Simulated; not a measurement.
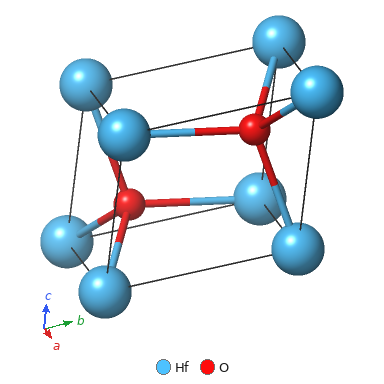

System: HfO₂, space group Fm-3m (No. 225). The picture shows the cell.

Starting cell:
```yaml
crystal:
  lattice:
    - [0.00000, 2.52916, 2.52916]
    - [2.52916, 0.00000, 2.52916]
    - [2.52916, 2.52916, 0.00000]
  atoms:
    - { symbol: Hf, position: [0.00000, 0.00000, 0.00000] }
    - { symbol: O, position: [0.25000, 0.25000, 0.25000] }
    - { symbol: O, position: [0.75000, 0.75000, 0.75000] }
```

Computed with an electronic-structure code: biaxial strain in the xy plane and strain along z of a crystal, fractional coordinates fixed, by plane-wave density functional theory with PAW datasets, free energies less that of the undisturbed cell. Level: r2SCAN, no spin polarisation.

```
       setting                   value
   wave cutoff                  500 eV
        k mesh                   8×8×8
   occupations                Gaussian
smearing width                 0.05 eV
       k shift  (0, 0, 0) (mesh steps)
         start                 relaxed
```

What does the calculation give for the map of the energy change over strain zz and strain xx = yy? The grid: strain zz −0.05, −0.025, 0, 0.025, 0.05 ; strain xx = yy −0.05, −0.025, 0, 0.025, 0.05.

At the origin the energy is lower than all eight neighbouring grid points, so a minimum lies at or close to the given structure. The energy change is least, 0 meV/atom, at strain zz of 0 and strain xx = yy of 0, and largest, 242 meV/atom, at strain zz of −0.05 and strain xx = yy of −0.05. Near the origin the softest direction lies along strain zz, turned by about 14° so that strain xx = yy takes the opposite sign; the curvature across the valley is 2.7 times that along it.

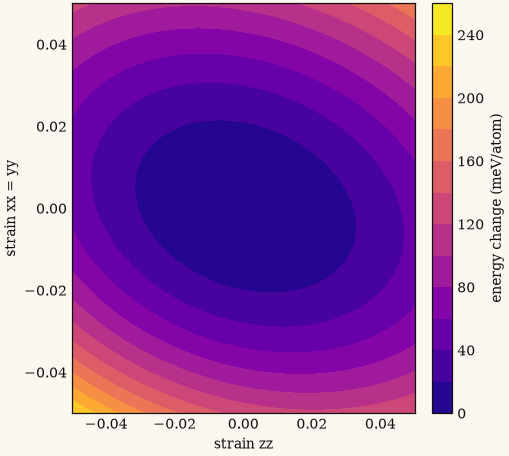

Time and hardware: 25 of the runs behind this (r2SCAN single point; inputs of 3 atoms) took 1.9 to 6.6 s of wall time each (median 3.4 s), on 2 threads of Intel Xeon at 2.5 GHz (Skylake/Cascade Lake) or virtual AMD Turin (Zen 5). Launch command: `dft run input.yaml --threads 2 --pin off --max-ram 5120MiB --backend cpu --events-out ev --progress --plain --runs-dir out`. The hosts were shared, so the times are rough. The program was a development build.
